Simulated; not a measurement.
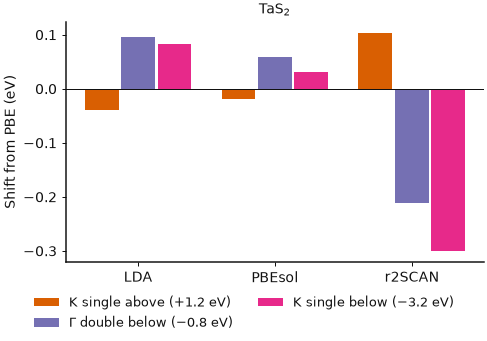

Levels near the Fermi level of CdI2-type TaS₂, space group P-3m1 (No. 164), 3 atoms in the cell (a = 3.350 Å, c = 5.860 Å (hexagonal axes)), a metal, by four methods on one cell, as shifts from PBE. Each level is counted from the Fermi level of its run and named by k point, degeneracy (spin aside) and side; the legend gives its PBE energy. The cell is at 9 GPa in PBE.

### Which method departs most from PBE, and how?

r2SCAN: it moves K single above by +0.10 eV, Γ double below by −0.21 eV and K single below by −0.30 eV. At these levels the other methods stay within 0.10 eV of PBE.

| method | K single above (eV) | Γ double below (eV) | K single below (eV) |
| --- | --- | --- | --- |
| LDA | 1.13 | −0.70 | −3.11 |
| PBE | 1.17 | −0.80 | −3.19 |
| PBEsol | 1.15 | −0.74 | −3.16 |
| r2SCAN | 1.27 | −1.01 | −3.50 |

Settings. LDA: all-electron LAPW, 9×9×5 k mesh, Fermi-Dirac smearing of 0.05 eV. PBE: all-electron LAPW, 9×9×5 k mesh, Gaussian smearing of 0.03 eV. PBEsol: all-electron LAPW, 9×9×5 k mesh, Fermi-Dirac smearing of 0.05 eV. r2SCAN: all-electron LAPW, 9×9×5 k mesh, Fermi-Dirac smearing of 0.05 eV. No run carries moments or holds spin-orbit coupling.

Spin-orbit coupling is left out, which matters for Ta. The k mesh is thin for a metal, so its Fermi level is uncertain. PBE: forces of over 1 eV/Å show positions far from the minimum, so gaps and moduli don't describe the material at rest. The meshes or smearings differ, which moves the Fermi levels.

Wall times with 3 atoms in the input: r2SCAN single point, 4.7 s; PBEsol band structure, 7.4 s; LDA band structure, 7.4 s; PBE single point, 24 s. They ran on 2 threads of various AMD EPYC and Intel Xeon processors. Launch command of the longest: `dft run input.yaml --threads 2 --pin off --max-ram 6144MiB --backend cpu --events-out ev --progress --plain --runs-dir out`. The times give a sense of scale, and aren't a controlled comparison. The hosts were shared, and the program was a development build.
